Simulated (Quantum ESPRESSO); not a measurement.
# Cu: 7 runs along one coordinate

System: Cu (P6₃/mmc, 2 atoms in the cell).
Method: Kohn-Sham DFT of a periodic cell, r2SCAN, SG15 PBE 1.2, no spin polarisation (Quantum ESPRESSO 7.5).

The 7 runs differ only in the geometry, by an even scaling of the cell at fixed fractional positions. The structure derives from a Materials Project entry.

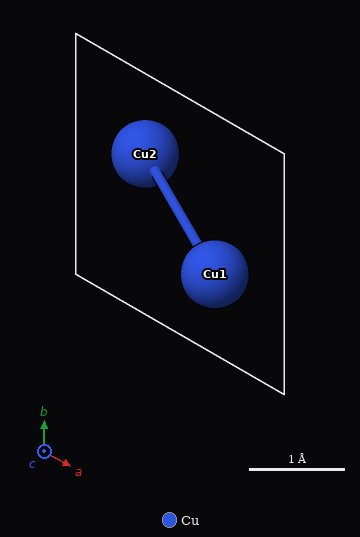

Figure 1. The structure of run 4 (ball-and-stick view of the cell of the calculation, along the c axis; atoms are numbered from 1 in the order of the input). An atom can appear more than once, as a periodic image.

### Input of run 4
```
&CONTROL
  calculation = 'scf'
  prefix = 'pwscf'
  outdir = './tmp'
  pseudo_dir = './pseudo'
  tprnfor = .true.
  tstress = .true.
  disk_io = 'nowf'
/
&SYSTEM
  ibrav = 0
  nat = 2
  ntyp = 1
  ecutwfc = 88
  nbnd = 27
  input_dft = 'r2scan'
  occupations = 'smearing'
  smearing = 'fd'
  degauss = 0.00367493
  nosym = .true.
  nr1 = 36
  nr2 = 36
  nr3 = 48
/
&ELECTRONS
  conv_thr = 1d-08
  electron_maxstep = 120
  mixing_beta = 0.5
/
ATOMIC_SPECIES
Cu    63.5460 Cu_ONCV_PBE-1.2.upf
CELL_PARAMETERS angstrom
   2.5340966698    0.0000000000    0.0000000000
  -1.2670483349    2.1945920917    0.0000000000
   0.0000000000    0.0000000000    4.1125710000
ATOMIC_POSITIONS crystal
Cu     0.6666666667    0.3333333333    0.7500000000
Cu     0.3333333333    0.6666666667    0.2500000000
K_POINTS automatic
6 6 4 0 0 0
```

Command:
```bash
OMP_NUM_THREADS=1 mpirun -n 2 pw.x -nk 2 -in pw.in > pw.out
```

Lattice vectors (Å) and fractional positions of run 4:
```
   2.534097    0.000000    0.000000
  -1.267048    2.194592    0.000000
   0.000000    0.000000    4.112571
Cu  0.666667  0.333333  0.750000
Cu  0.333333  0.666667  0.250000
```

Run 6 differs from it as follows:
```diff
-   2.5340966698    0.0000000000    0.0000000000
-  -1.2670483349    2.1945920917    0.0000000000
-   0.0000000000    0.0000000000    4.1125710000
+   2.5674438712    0.0000000000    0.0000000000
+  -1.2837219356    2.2234716153    0.0000000000
+   0.0000000000    0.0000000000    4.1666899825
```

### Results, with one run withheld

```tsv
run	volume per atom (Å³)	free energy per atom, from the lowest run given (meV)	pressure (GPa)
1	10.749	31.70	13.28
2	10.978	15.69	8.94
3	11.207	5.51	5.09
4	11.436	0.49	1.72
5	11.664	0.00	−1.27
6	11.893	?	?
7	12.122	10.55	−6.23
```

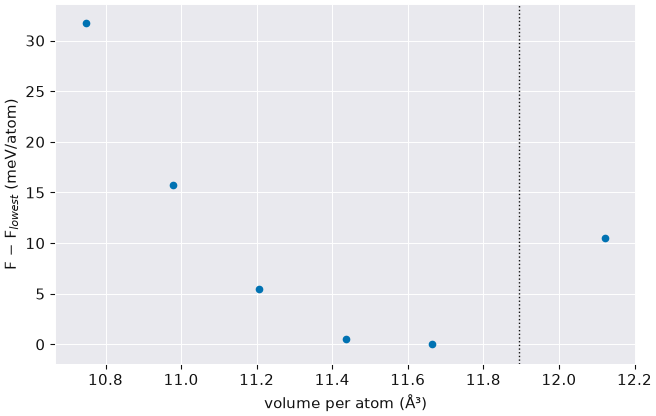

Figure 2. Free energy per atom of the runs given; the dotted line marks run 6.

Estimate the energy of run 6 from the others.

A cubic polynomial in V^(−2/3) (the Birch–Murnaghan form), fitted to the 6 runs given, misses them by under 0.01 meV per atom. With x = V^(−2/3) − 0.19807 Å⁻², it reads F = 1.926 + 1697.3 x + 3.2501e+05 x² + 1.0926e+06 x³ (meV per atom). At run 6 it gives 3.51 meV per atom, and the run itself gives 3.51. The slope of the fit gives a pressure −dF/dV of −3.74 GPa there, and the run prints −3.90 GPa. The two needn't agree exactly: the fit is approximate, and the printed stress is taken on a finite basis. The fit has its minimum at 11.575 Å³ per atom, where V d²F/dV² gives 149 GPa. Cell shape and fractional positions are held, so this is the stiffness under even scaling; the relaxed bulk modulus wasn't computed.

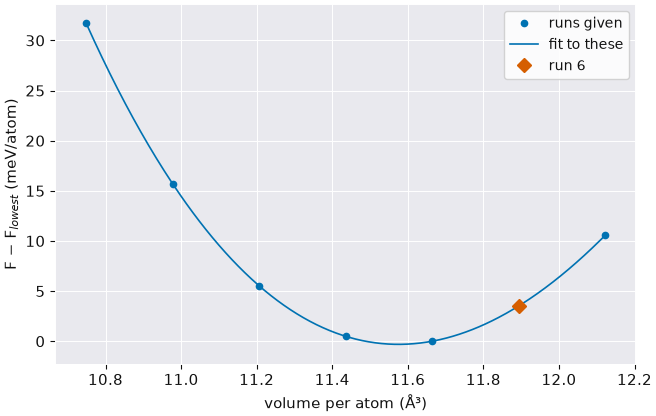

Figure 3. The fit and the withheld run.

### Some lines of the output (run 6)
```
[...]
     total energy              =    -730.48272796 Ry
     total energy              =    -730.48817724 Ry
     total energy              =    -730.48894589 Ry
     total energy              =    -730.48920007 Ry
     total energy              =    -730.48920955 Ry
     total energy              =    -730.48921166 Ry
     total energy              =    -730.48921215 Ry
     total energy              =    -730.48921220 Ry
     total energy              =    -730.48921221 Ry
     the Fermi energy is    17.0963 ev
!    total energy              =    -730.48921221 Ry
     The total energy is F=E-TS. E is the sum of the following terms:
     Computing stress (Cartesian axis) and pressure
          total   stress  (Ry/bohr**3)                   (kbar)     P=      -39.03
```

Notes: Further notes kept with the run: potentials made for another functional. Notes on the run: SCF correction compared to forces is large. Points of doubt noted for this run: coarse mesh; potentials made for another functional.

Cost: 7 timed runs behind this (r2SCAN single point; inputs of 2 atoms) took 2.3 to 2.7 min of wall time each (median 2.5 min), on 2 MPI ranks of Arm Neoverse V2. The hosts were shared with other jobs.
